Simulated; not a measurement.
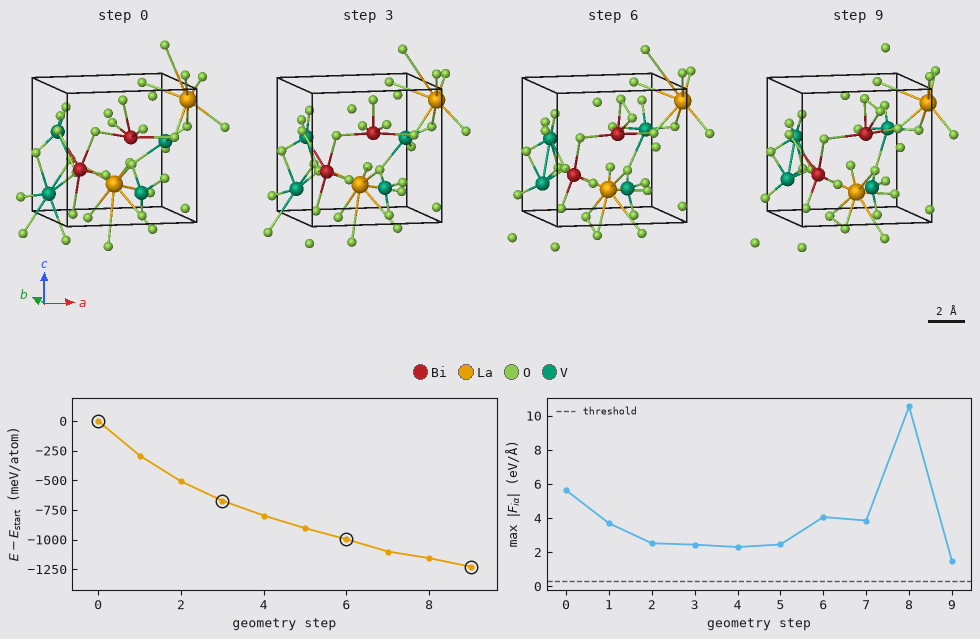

Frames of a relaxation of an amorphous cell of composition LaV2BiO8 (coarse preliminary run), marked on the history of the run. The picture is a ball-and-stick view of the cell of the calculation, seen slightly off an axis.

Method: DFT PBE, scalar-relativistic, plane waves, PAW. Settings: plane-wave cutoff 420 eV; k-point mesh 1 × 1 × 1; occupations gaussian; smearing width 0.1 eV; no spin polarisation; atoms relaxed in a fixed cell; force threshold 0.3 eV/Å; at most 10 steps.

> Describe the path.

The relaxation stopped without meeting its thresholds, so the last structure isn't shown to be converged. It used up its limit of 10 steps. The energy falls by 1228 meV per atom in 9 geometry steps. The largest force component goes from 5.6 to 1.5 eV/Å. The largest moves, 1.02 Å, are those of O and V atoms. By element the largest moves are V 1.02 Å, O 1.02 Å, La 0.64 Å, Bi 0.62 Å. The cell doesn't change. Some distances before and after: O–V 2.833 → 4.252 Å, O–V 2.990 → 1.584 Å, O–V 3.281 → 1.882 Å, La–O 3.587 → 2.195 Å. New near contacts form: O–V (2.99 → 1.58 Å), O–V (3.28 → 1.88 Å), V–V (3.58 → 2.50 Å). Near contacts open: O–V (2.59 → 3.50 Å). Among the angles between lasting bonds that change: O–V–O 148.3° → 102.8°, O–La–O 88.6° → 126.2°, O–La–O 66.3° → 98.5°. From step 0 to 3: an O atom moves most (0.54 Å), energy −672 meV per atom. From step 3 to 6: a V atom moves most (0.55 Å), energy −326 meV per atom. From step 6 to 9: an O atom moves most (0.42 Å), energy −231 meV per atom.

| step | E − E(0), meV/atom | largest force component, eV/Å |
| --- | --- | --- |
| 0 | 0.00 | 5.6348 |
| 1 | -290.73 | 3.6994 |
| 2 | -508.38 | 2.5279 |
| 3 | -671.75 | 2.4446 |
| 4 | -796.87 | 2.3066 |
| 5 | -903.43 | 2.4546 |
| 6 | -997.26 | 4.0637 |
| 7 | -1100.17 | 3.8578 |
| 8 | -1156.08 | 10.5456 |
| 9 | -1228.09 | 1.4813 |

Limits of the set-up: the periodic images lie only 7.6 Å apart, so the values are limited by the cell's size.

The PBE relaxation behind this (24 atoms in its input) lasted 18 s of wall time on 8 threads of Arm Neoverse V1, with a peak memory of 0.62 GiB. Launch command: `dft run input.yaml --threads 8 --pin off --max-ram 14336MiB --backend cpu --events-out ev --progress --plain --runs-dir out`. The host was shared, and the program was a development build.
